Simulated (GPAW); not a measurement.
System: Li₂S (space group Fm-3m).

Method: PAW DFT in plane waves, on a grid or in atomic orbitals, no spin polarisation; energies at scaled volumes of the given cell, shape and fractions fixed, counted from the fit's minimum, third-order Birch-Murnaghan fit (GPAW 26.7.0). All runs: no spin polarisation.

k mesh 8×8×8; occupations Fermi–Dirac; smearing width 0.05 eV; potentials GPAW PAW data sets (gpaw data 1.2.1); wave cutoff 800 eV.

What does the calculation give for the energy against volume, with one curve for each functional? The cases: r2SCAN; LDA.

The fitted equilibrium volumes, smallest first, are LDA 14.664, r2SCAN 15.589 Å³/atom. The fitted bulk moduli, smallest first, are r2SCAN 41.3, LDA 46.1 GPa.

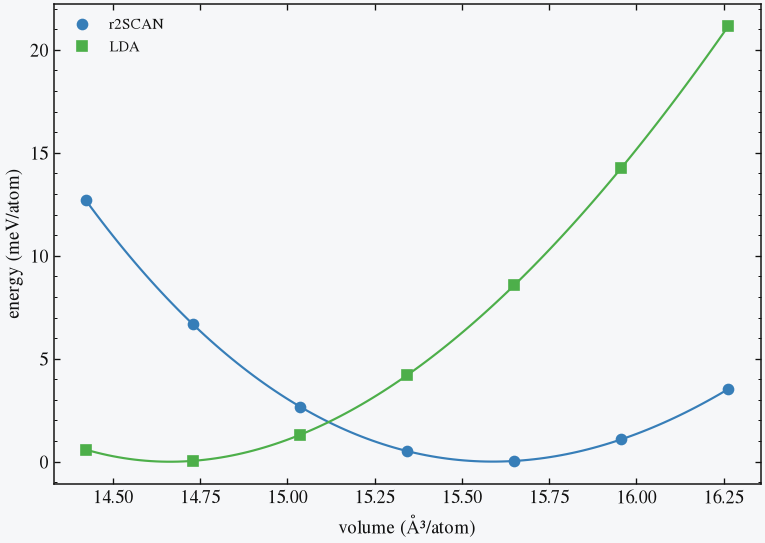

Caveats: the fit and the printed pressures may not fully agree, or the minimum may lie near the end of the range (r2SCAN).

Wall time of the runs with 3 atoms in the input: LDA equation of state, 1.8 min; r2SCAN equation of state, 6.7 min. They ran on one thread of Arm Neoverse V1. Each time covers all that its run computed. The hosts were shared with other jobs, which can slow a run.
